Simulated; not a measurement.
## Geometry relaxation, with input and output: Ga2Pt (part 2 of 2)

The same run, continued: Ga2Pt (Fm-3m, 3 atoms in the cell); DFT PBE, scalar-relativistic, plane waves, PAW, no spin polarisation; cutoff 420 eV, 12×12×12 k-mesh, Gaussian smearing of 0.1 eV. The structure derives from an entry of the Crystallography Open Database. It belongs to a series of runs on one base structure; here: the second end member.

Geometry of the input (Å; fractional positions):
```
0.0000  2.9737  2.9737
2.9737  0.0000  2.9737
2.9737  2.9737  0.0000
Ga 0.2500  0.2500  0.2500
Ga 0.7500  0.7500  0.7500
Pt 0.0000  0.0000  0.0000
```

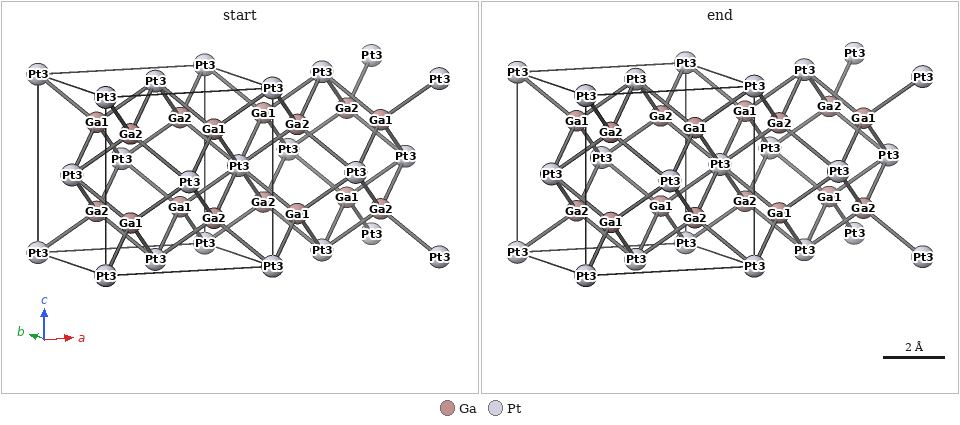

Fig. 1: Before (left) and after (right) the relaxation, at one scale (ball-and-stick view of the cell 4 times as large as that of the calculation, set on its symmetry axes, repeated 2 × 1 × 1, seen slightly off an axis). The atoms keep their places relative to the cell (all moves are under 0.005 Å). The drawn cell changes as follows: a = b = c 5.947 → 6.008 Å (+1.0 %); the volume changes by +3.1 %. Among the contacts that change: Ga1–Pt3 2.575 → 2.602 Å. The space group stays Fm-3m (No. 225). Over 3 geometry steps the energy falls by 17.2 meV per cell of the calculation. All forces vanish by symmetry, so only the cell relaxes. The pressure goes from 3.67 to −0.01 GPa. A last SCF at the same geometry on a re-selected plane-wave basis shifts the energy by −0.7 meV per cell of the calculation. (Atoms are counted from 1 in the order of the input.)

```
basis re-selected at this cell: Δ(F+E_penalty+E_count) = -6.816e-4 eV, ΔP = -0.009 GPa vs the last step (what re-selecting the basis moved, of the pressure what is left beyond the Pulay correction that the steps carried, after the strain that the cell walked since its last selection, with what the two solves' SCF thresholds leave and, on support functions, any second-order correction that the steps lacked; it is no measure of the basis error at this ecutwfc). This SCF's stress stands 7.96e-3 GPa from its target on what of the cell is left free (relax.cell.stress_tol is 5.00e-2 GPa) and its largest allowed force component is 1.05e-16 eV/Å (relax.f_tol is 5.00e-3 eV/Å): within both
SCF converged after 7 iterations
Free energy (F): -20090.775066 eV
Harris-Foulkes:  -20090.775066 eV  (|F-HF|=0.00e0)
Internal energy: -20090.769811 eV  (E = F + TS)
E sigma→0 (E₀):  -20090.772439 eV
Entropy (-TS):   -0.005255 eV (-1.752 meV/atom)
Fermi energy:    12.968633 eV
--- Per-component energies (eV) ---
  E_band       = -306.599608
  E_kinetic    = 870.042078
  E_local      = -5703.730176  (includes V_loc(G=0)·N_el)
  E_nonlocal   = 1048.619411
  E_hartree    = 2506.028964
  E_xc         = -400.429252
  E_vxc        = -419.492957  (∫ρ·V_xc dr)
  E_paw        = -13433.135681  (= ΣΔE_a)
  E_vpaw       = -1114.095881  (= ΣTr[D̂ρ^β])
  E_aug_tail   = -0.000028  (compensation charges beyond the density's cutoff)
  E_ewald      = -4978.165127
  E_smearing   = -0.005255  (= −TS)
  E_closure    = -0.000000  (closes the sum)
  Σ components = -20090.775066   (vs F -20090.775066, Δ=0.00e0)
--- Forces (eV/Å), atoms counted from 1 ---
  atom   1  Ga    -0.00000000    -0.00000000    -0.00000000
  atom   2  Ga     0.00000000     0.00000000     0.00000000
  atom   3  Pt     0.00000000    -0.00000000     0.00000000
  max |Σ_I F_I| component: 7.40e-17 eV/Å
--- Stress (GPa, compression-positive) ---
       -0.007958       0.000000       0.000000
        0.000000      -0.007958       0.000000
        0.000000       0.000000      -0.007958
  P = ⅓ Tr σ = -0.0080 GPa (-0.080 kbar)
--- Band table (eV; the first three rows and the last of 72) ---
  k-point 0: bands = ["-85.6412", "-39.8815", "-39.8815", "-39.8815", "-1.9994", "-1.9994", "-1.9087", "-1.9087", "-1.9087", "-1.7574", "-1.7574", "-1.7574", "-1.6369", "-1.6369", "2.2282", "8.1993", "8.1993", "8.1993", "9.8115", "9.8115", "12.8626", "17.9646", "17.9646", "17.9646", "18.0204", "18.0204", "18.0204"]
  k-point 1: bands = ["-85.6412", "-39.8816", "-39.8815", "-39.8815", "-1.9931", "-1.9931", "-1.9101", "-1.9061", "-1.9061", "-1.7597", "-1.7597", "-1.7575", "-1.6434", "-1.6434", "2.3226", "8.0596", "8.2381", "8.2381", "9.7931", "9.7931", "13.0131", "16.2772", "17.1870", "17.1870", "18.5729", "18.5729", "18.6745"]
  k-point 2: bands = ["-85.6412", "-39.8820", "-39.8816", "-39.8816", "-1.9748", "-1.9748", "-1.9120", "-1.8985", "-1.8985", "-1.7667", "-1.7667", "-1.7601", "-1.6622", "-1.6622", "2.6018", "7.7123", "8.3422", "8.3422", "9.7536", "9.7536", "13.1094", "14.8839", "16.3705", "16.3705", "18.1965", "18.5761", "18.5761"]
  k-point 71: bands = ["-85.6411", "-39.8829", "-39.8829", "-39.8823", "-1.9142", "-1.9142", "-1.9137", "-1.8768", "-1.8244", "-1.8244", "-1.8069", "-1.7688", "-1.7319", "-1.7319", "6.3277", "6.3277", "7.8293", "8.2519", "9.6171", "10.0760", "10.2482", "10.2482", "12.0970", "17.6558", "17.6558", "19.9768", "20.2938"]
--- Relaxed structure (4 steps of the walk, 4 accepted, 1 SCFs on fresh bases) ---
  F+E_penalty+E_count = -20090.77506622 eV   max|allowed force component| = 1.049e-16 eV/Å   (the final SCF, on the basis selected at the relaxed cell)
  cell:  # Å, volume = 54.2169 Å³
    - [-1.2993198683883754e-33, 3.0040115485127434, 3.0040115485127434]
    - [3.0040115485127434, -1.6814727708555446e-33, 3.0040115485127434]
    - [3.0040115485127434, 3.0040115485127434, -1.1464587074015077e-33]
  atoms:
    - { symbol: Ga, position: [0.25, 0.25, 0.25] }
    - { symbol: Ga, position: [0.7500000000000001, 0.7500000000000001, 0.7500000000000001] }
    - { symbol: Pt, position: [2.910783538265214e-34, -2.330032327250638e-34, -2.986118158087047e-34] }
```

Trajectory as extended XYZ (Å, eV, eV/Å), 5 frames, from step=1 to step=5
```
3
Lattice="0.0000 2.9737 2.9737 2.9737 0.0000 2.9737 2.9737 2.9737 0.0000" Properties=species:S:1:pos:R:3:forces:R:3 step=1 energy=-20090.75718 pressure_GPa=3.67
Ga    1.4869    1.4869    1.4869    0.0000   0.0000   0.0000
Ga    4.4606    4.4606    4.4606    0.0000   0.0000   0.0000
Pt    0.0000    0.0000    0.0000    0.0000   0.0000   0.0000
3
Lattice="0.0000 3.0114 3.0114 3.0114 0.0000 3.0114 3.0114 3.0114 0.0000" Properties=species:S:1:pos:R:3:forces:R:3 step=2 energy=-20090.77323 pressure_GPa=-0.78
Ga    1.5057    1.5057    1.5057    0.0000   0.0000   0.0000
Ga    4.5171    4.5171    4.5171    0.0000   0.0000   0.0000
Pt    0.0000    0.0000    0.0000    0.0000   0.0000   0.0000
3
Lattice="0.0000 3.0046 3.0046 3.0046 0.0000 3.0046 3.0046 3.0046 0.0000" Properties=species:S:1:pos:R:3:forces:R:3 step=3 energy=-20090.77436 pressure_GPa=-0.07
Ga    1.5023    1.5023    1.5023    0.0000   0.0000   0.0000
Ga    4.5070    4.5070    4.5070    0.0000   0.0000   0.0000
Pt    0.0000    0.0000    0.0000    0.0000   0.0000   0.0000
3
Lattice="0.0000 3.0040 3.0040 3.0040 0.0000 3.0040 3.0040 3.0040 0.0000" Properties=species:S:1:pos:R:3:forces:R:3 step=4 energy=-20090.77439 pressure_GPa=0.00
Ga    1.5020    1.5020    1.5020    0.0000   0.0000   0.0000
Ga    4.5060    4.5060    4.5060    0.0000   0.0000   0.0000
Pt    0.0000    0.0000    0.0000    0.0000   0.0000   0.0000
3
Lattice="0.0000 3.0040 3.0040 3.0040 0.0000 3.0040 3.0040 3.0040 0.0000" Properties=species:S:1:pos:R:3:forces:R:3 step=5 energy=-20090.77507 pressure_GPa=-0.01
Ga    1.5020    1.5020    1.5020    0.0000   0.0000   0.0000
Ga    4.5060    4.5060    4.5060    0.0000   0.0000   0.0000
Pt    0.0000    0.0000    0.0000    0.0000   0.0000   0.0000
```

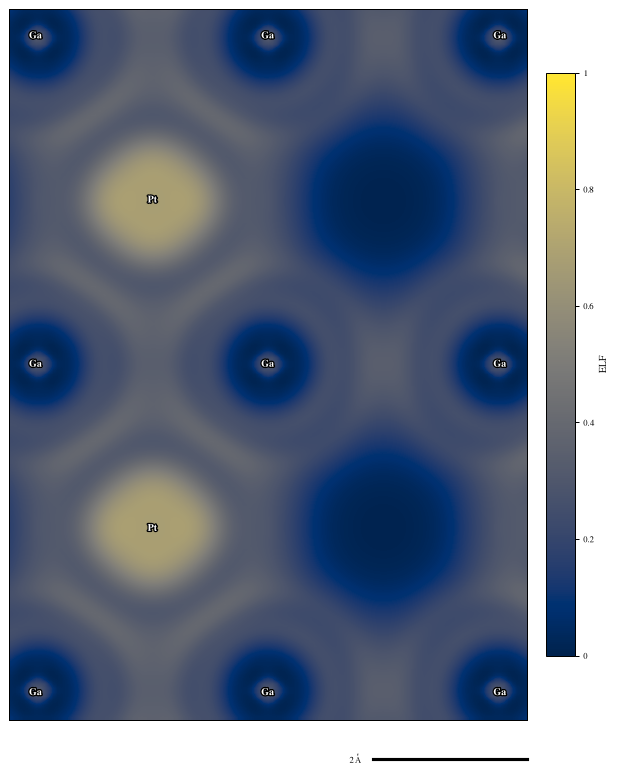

Fig. 2: Electron localisation function on the (011) plane of the conventional cell. The plane passes through Ga and Pt nuclei. Ga–Pt (2.60 Å): the ELF is about 0.40 at the midpoint (no localised pair between them). The strong features right at Pt lie inside the PAW spheres (semicore, d or f shells) and say nothing about bonding. Core electrons are frozen (PAW), so the fields are smoothed inside the atomic spheres.

Results in brief

```json
{"quantity": "outcome", "value": "converged"}
{"quantity": "space group (tolerance 0.01 Å)", "value": "Fm-3m (225)"}
{"quantity": "electrons treated", "value": "44"}
{"quantity": "free energy", "value": "−20090.7751 eV"}
{"quantity": "Fermi energy", "value": "12.969 eV"}
{"quantity": "gap on the k-point mesh", "value": "none (metallic)"}
{"quantity": "pressure", "value": "−0.01 GPa"}
{"quantity": "final volume", "value": "54.22 Å³"}
{"quantity": "largest force (length of the vector) at the end", "value": "under 0.001 eV/Å"}
{"quantity": "final cell", "value": "a = 4.248 Å, b = 4.248 Å, c = 4.248 Å, α = 60.00°, β = 60.00°, γ = 60.00°"}
{"quantity": "wall time", "value": "12 s (CPU time 24 s)"}
{"quantity": "peak memory", "value": "0.41 GiB"}
```

Notes

Spin–orbit coupling is left out, which matters for Pt.

Hardware used: 2 threads of Arm Neoverse V2. The host was shared with other jobs. The program was a development build.
